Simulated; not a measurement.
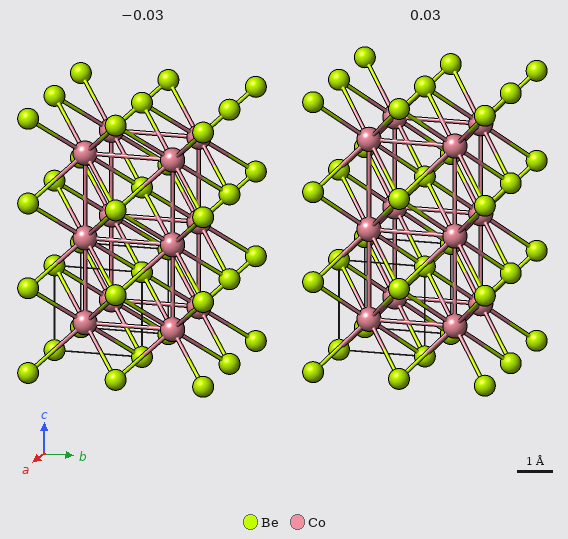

A crystal of BeCo (set up in Pm-3m), under uniaxial strain along c (a, b relaxed, atoms fixed by symmetry), with energies (extrapolated to zero smearing) counted from the relaxed crystal, which is the row at zero. The picture shows the first and the last member. The picture is a ball-and-stick view of the cell of the calculation, repeated 2 × 2 × 3 with one cell outlined, seen slightly off an axis.

Computed with an electronic-structure code: DFT PBE, scalar-relativistic, plane waves, PAW. (plane-wave cutoff 420 eV; k-point mesh 16 × 16 × 16; occupations gaussian; smearing width 0.1 eV; collinear spin; force threshold 0.008 eV/Å)

```json
{"strain": "−0.03", "energy (meV/atom)": "6.09", "a (Å)": "2.618", "c (Å)": "2.515"}
{"strain": "−0.02", "energy (meV/atom)": "2.62", "a (Å)": "2.609", "c (Å)": "2.541"}
{"strain": "−0.01", "energy (meV/atom)": "0.63", "a (Å)": "2.601", "c (Å)": "2.567"}
{"strain": "0.0", "energy (meV/atom)": "0.00", "a (Å)": "2.593", "c (Å)": "2.593"}
{"strain": "0.01", "energy (meV/atom)": "?", "a (Å)": "?", "c (Å)": "?"}
{"strain": "0.02", "energy (meV/atom)": "2.33", "a (Å)": "2.577", "c (Å)": "2.645"}
{"strain": "0.03", "energy (meV/atom)": "5.11", "a (Å)": "2.570", "c (Å)": "2.671"}
```

### Estimate the missing row from the others, and compare with the calculation.

A parabola through three neighbouring rows (0.0, 0.02, 0.03) gives, with Lagrange weights, (0.3333)(0.00) + (1.0000)(2.33) + (−0.3333)(5.11) = 0.63 meV/atom. The calculation gives 0.60 meV/atom (a = 2.585 Å, c = 2.619 Å). The estimate is 0.03 meV/atom too high. From the first member to the last: Co–Co 2.515 → 2.671 Å, Co–Co 2.618 → 2.570 Å, Be–Co 2.238 → 2.255 Å.

The whole series:

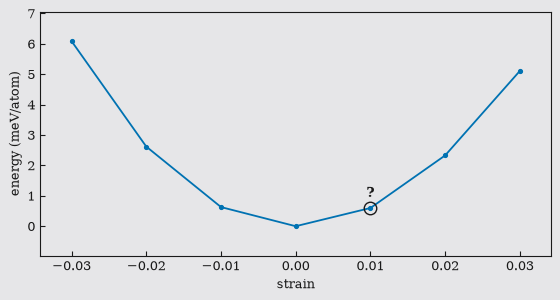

The cells carry a magnetic moment (0.4 to 0.4 μB per cell, summed over the sites, first to last member); only the order that this cell allows was tried.

Wall time of the runs with 2 atoms in the input, where recorded: PBE single point, 10 s; PBE cell relaxation (6 runs), 69 to 73 s each. They ran on one thread (processor not recorded). This isn't a like-for-like benchmark. The program was a development build.
